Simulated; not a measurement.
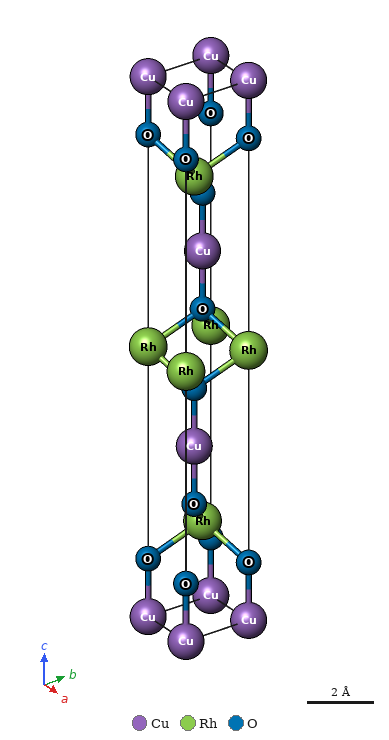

The figure gives a ball-and-stick picture of the atoms, viewed slightly off an axis. The conventional unit cell is drawn as a box.

Treated as bonds: Cu–O up to 2.30 Å, O–Rh up to 2.58 Å (cut-off distances).

### What ratio of elements does the structure have?

CuRhO2. The cell holds 3 Cu, 3 Rh, 6 O, counting shared atoms by their share.

### What kind of lattice is this?

Rhombohedral (trigonal R) lattice; the crystal system is trigonal.

### State the space group and its number.

R-3m (No. 166), with Cu on 3a, Rh on 3b and O on 6c.

### What does the coordination shell of O look like?

Each O has three Rh and one Cu in a distorted tetrahedral arrangement (about 2.0 Å to Rh, 1.8 Å to Cu).

### How do the bonded atoms link up through the crystal?

The bonds build a three-dimensional framework.

The initial geometry was a structure as deposited in the Crystallography Open Database. Earlier steps of the study may have refined or changed the cell and positions. A calculation with the program used it as input.

Run time: the r2SCAN single point behind this (4 atoms in its input) took 2 min of wall time on one thread of AMD EPYC 7R43 (Zen 3). Launch command: `dft run input.yaml --threads 1 --pin off --max-ram 2560MiB --backend cpu --events-out ev --progress --plain --runs-dir out`. The host was shared with other jobs. The program was a development build.
